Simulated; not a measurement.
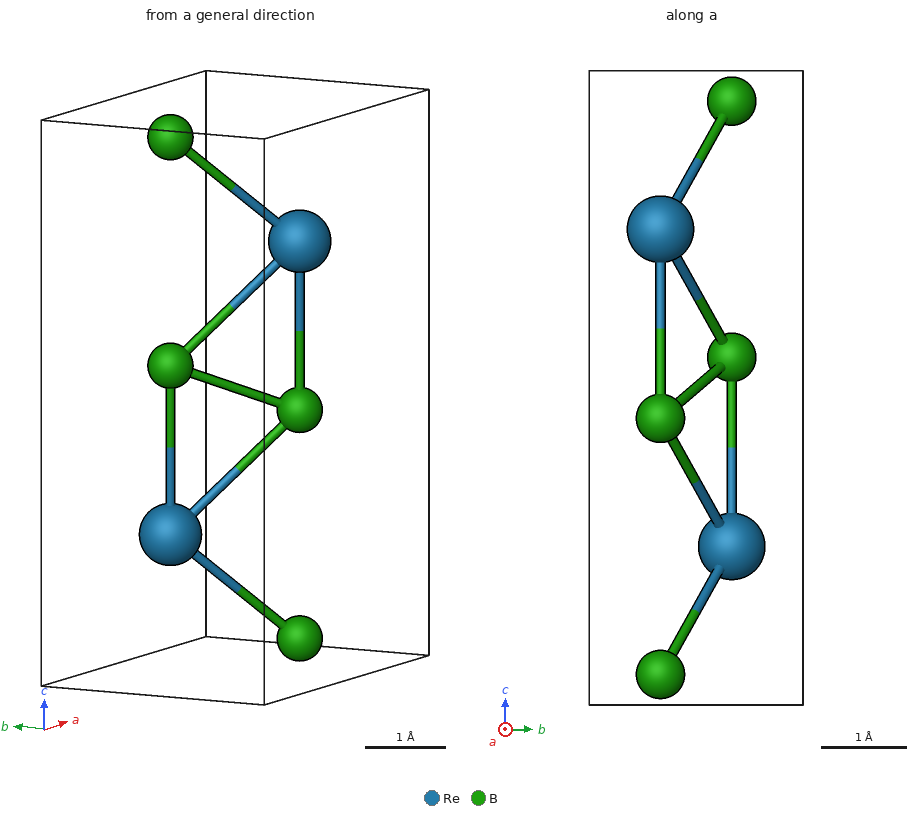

Crystal structure, ball-and-stick style, seen from a general direction and along the a axis. Atoms at the boundary of the conventional unit cell (the box) are drawn once for each face, edge or corner they touch.

Treated as bonds: B–B up to 1.95 Å, B–Re up to 2.82 Å (cut-off distances).

**What is the formula unit?**

ReB$_{2}$. The cell holds 2 Re, 4 B, counting shared atoms by their share.

**To which lattice type does it belong?**

Primitive hexagonal.

**What is the Hermann-Mauguin symbol of the space group?**

P6_3/mmc (No. 194), with Re on 2c and B on 4f.

**In how many dimensions do the bonds extend?**

The bonds build a three-dimensional framework.

The structure comes from a structure based on an entry of the Crystallography Open Database. It was relaxed at fixed volume with DFT PBEsol, scalar-relativistic, plane waves, PAW.

At this level of theory the run's own cell isn't at rest (stretched, at -10 GPa), so its distances can differ from those at equilibrium, the more so the softer the solid.

Run time: a run of the PBEsol fixed-volume relaxation behind this (6 atoms in its input) took 7 s on 2 threads of Intel Xeon 6975P-C (Granite Rapids), with a peak memory of 0.47 GiB. The host was shared, so the time is rough. The program was a development build.
